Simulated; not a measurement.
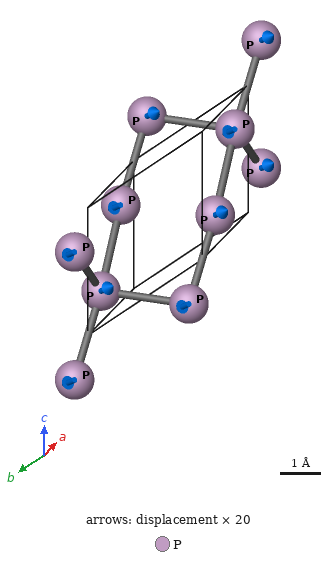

This is a relaxation of solid P (set up in Imma). The starting structure is drawn; blue arrows show the displacements (the part carried along by the change of the cell is left out), 20 times their true length.

A ball-and-stick model of the cell of the calculation, seen from a free direction.

Case: volume × 1.03, shape and atoms relaxed.

All numbers below come from DFT PBE+D3(BJ), scalar-relativistic, plane waves, PAW. Set-up: plane-wave cutoff 420 eV; k-point mesh 18 × 18 × 18; occupations gaussian; smearing width 0.1 eV; no spin polarisation; cell relaxed at fixed volume; force threshold 0.01 eV/Å; at most 30 steps.

> What happened in the run?

After 4 accepted moves (6 points after the start) the energy has fallen by 3.4 meV per atom. The largest force component goes from 0.15 to 0.0013 eV/Å. Pressure: −3.14 GPa at the start and −0.61 GPa at the end. The line search rejected the trial step at point 2 of the run, counted from 0. At 1 point the geometry stayed and the basis and grid were re-selected for the new cell (energy shift of less than 0.05 meV per atom at most each time). The largest moves relative to the cell, 0.032 Å, are those of P atoms. The drawn cell changes at constant volume: a = b = c 3.462 → 3.463 Å (0.0 %), α 120.3° → 121.1°, γ 119.8° → 119.0°. Some distances before and after: P–P 2.330 → 2.283 Å, P–P 2.454 → 2.461 Å. Bond angles that change, for instance: P–P–P 172.1° → 169.0°. The space group stays Imma (No. 74). Cost: 2.4 min on 1 thread of Intel(R) Xeon(R) Platinum 8259CL CPU @ 2.50GHz (Skylake/Cascade Lake) (shared host), peak memory 0.62 GiB.
